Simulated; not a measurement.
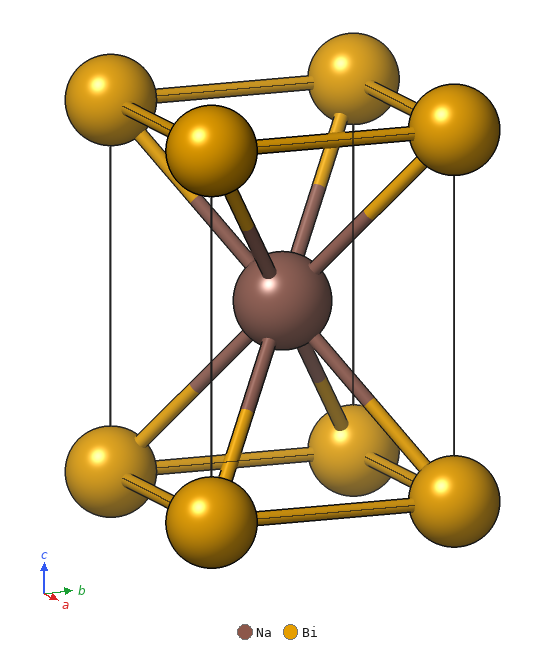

We look at a ball-and-stick model of the crystal slightly off an axis. One conventional unit cell is outlined, and atoms on its boundary appear in each equivalent place. Cell: a = 3.42 Å, b = 3.42 Å, c = 4.95 Å, α = 90.00°, β = 90.00°, γ = 90.00°.

It goes back to a structure listed in the Materials Project. Earlier steps of the study may have refined or changed the cell and positions. It went into a calculation with the program.

What is this?

Its composition is NaBi. The structure has P4/mmm (No. 123) symmetry and a primitive tetragonal lattice. Type of structure: CuAu (L1₀) type. One cell contains 1 Na, 1 Bi, 2 atoms in all.

All computed values are from DFT PBEsol, scalar-relativistic, plane waves, PAW. Settings: a kinetic-energy cutoff of 420 eV, Brillouin-zone sampling on a 12×12×10 mesh, Gaussian smearing of 0.1 eV, no spin polarisation.

Is the electronic structure metallic or gapped?

No gap: in this calculation bands cross the Fermi level.

How are the electrons shared out in a Bader analysis?

Na +0.78 e; Bi -0.78 e.

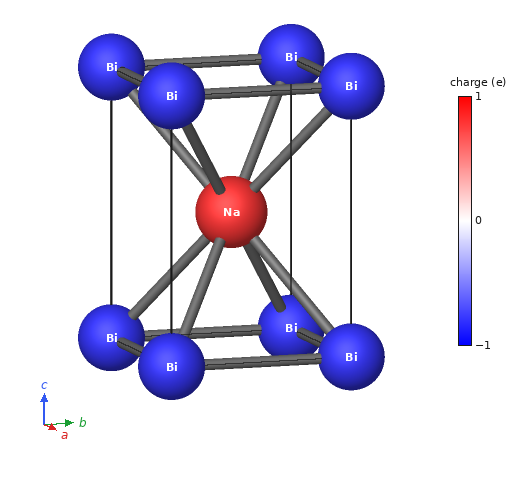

The atoms coloured by those charges. The run's cell of 2 atoms is drawn.

Does this geometry sit at a stationary point of the energy?

No. All forces vanish to within 0.01 eV/Å. The pressure is -1.4 GPa, so the cell would contract.

The PBEsol single point behind this (2 atoms in its input) took 36 s of wall time on one thread (processor not recorded). Command: `dft run input.yaml --threads 1 --pin off --max-ram 2560MiB --backend cpu --events-out ev --progress --plain --runs-dir out`. The program was a development build.
